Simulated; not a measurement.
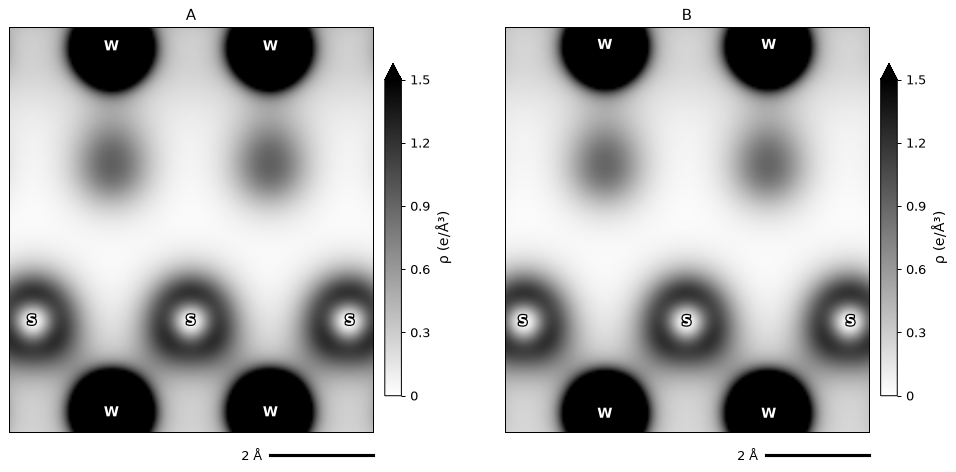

WS2. The valence pseudo-density of two cells that differ in size and shape, on the (011) plane of each (indices in the axes of the calculation cell), at one length scale and on one colour scale; one has 17.0 and the other 18.1 Å³ an atom.

These are results of DFT, PBE, PAW with the program's default frozen-core files, scalar-relativistic, not measurements.

In a PAW calculation such maps are meaningful between the atoms, not at the nuclei.

**Which panel shows the smaller cell, and what does the compression change?**

Panel A is the smaller cell, by 6 % in volume. From the larger cell to the smaller, the shortest W–S contact goes from 2.40 to 2.36 Å, and the density at its midpoint from 0.63 to 0.68 e/Å³; the pressure goes from 1.3 to 12 GPa.

Cost: of two timed runs behind this (inputs of 3 atoms), the shorter took 21 s of wall time and the longer 25 s, on one thread of Intel Xeon Platinum 8488C (Sapphire Rapids). The hosts were shared, so the times are rough. The program was a development build.
